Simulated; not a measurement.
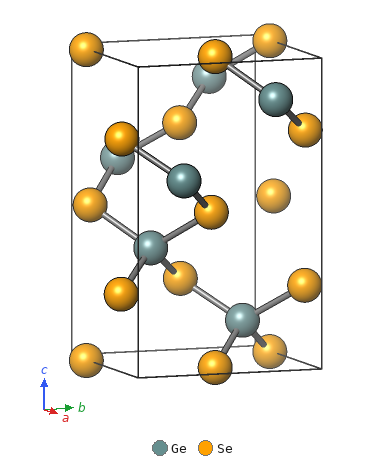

This ball-and-stick model is shown slightly off an axis. Atoms at the boundary of the conventional unit cell (the box) are drawn once for each face, edge or corner they touch.

GeSe₂, space group I2_12_12_1 (No. 24), a = 5.79 Å, b = 5.96 Å, c = 9.54 Å, α = 90.00°, β = 90.00°, γ = 90.00°.

The calculation used DFT, PBE, plane waves, PAW, with cutoff 420 eV, k-points about 0.25 Å⁻¹ apart, Fermi-Dirac smearing of 0.02 eV, no spin polarisation.

What does the calculation say: metal or gapped?

Answer. A semiconductor at this level, with a gap of 1.58 eV, indirect; the smallest direct gap is 1.80 eV.

Give the pressure and its sign.

Answer. The computed pressure is 2.7 GPa (compressed: it would expand). The stress isn't hydrostatic: its largest component is 3.4 GPa in size.

Origin of the cell: a structure listed in the Materials Project. The cell was then strained or its atoms displaced on purpose. It was the input of a calculation with the program.

Time and hardware: the PBE single point behind this (6 atoms in its input) needed 22 s of wall time on 4 threads of Intel Xeon at 2.5 GHz (Skylake/Cascade Lake), with a peak memory of 0.69 GiB. The host was shared, and the program was a development build.
